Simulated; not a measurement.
AlGa$_{5}$As$_{6}$

```xyz
12
Lattice="-4.0626 0.0000 0.0000 0.0000 0.0000 -12.1814 0.0000 -5.7399 0.0000" Properties=species:S:1:pos:R:3 pbc="T T T"
Al    0.0000   -5.7355    0.0000
As    0.0000   -1.4310  -10.1579
Ga   -2.0313   -2.8696  -10.1529
As   -2.0313   -4.3145    0.0000
Ga    0.0000   -0.0011   -8.1224
As    0.0000   -1.4342   -6.0907
Ga   -2.0313   -2.8698   -6.0907
As   -2.0313   -4.3060   -8.1225
Ga    0.0000   -0.0011   -4.0590
As    0.0000   -1.4310   -2.0234
Ga   -2.0313   -2.8696   -2.0284
As   -2.0313   -4.3060   -4.0588
```

Space group Pmm2.

Theory: DFT PBE, scalar-relativistic, plane waves, PAW.

### What can the converged valence pseudo-density and electron localisation function tell about the bonding?

Al–As (2.48 Å): ρ is about 0.47 e/Å³ halfway; the ELF peaks at about 0.95 between the atoms, as expected for a covalent bond.
Ga–As (2.49 Å): ρ is about 0.47 e/Å³ halfway; the ELF peaks at about 0.80 between the atoms, as expected for a shared electron pair.

### Does the calculation give a band gap?

It is gapped, with a Kohn–Sham gap of 0.41 eV at the computed k-points, an upper bound to the gap of this method.

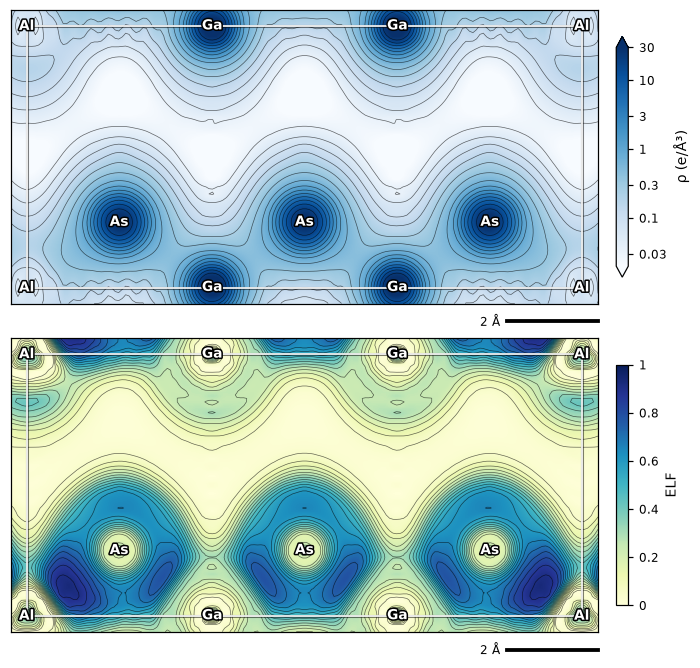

Computed valence pseudo-density and electron localisation function on the (100) plane of the conventional cell, in this order. 

In a PAW calculation such maps are meaningful between the atoms, not at the nuclei.

The PBE cell relaxation behind this (12 atoms in its input) took 10 min on 2 threads of Arm Neoverse N1, with a peak memory of 1.4 GiB. Command: `dft run input.yaml --threads 2 --pin off --max-ram 5120MiB --backend cpu --events-out ev --progress --plain --runs-dir out`. The host was shared, and the program was a development build.
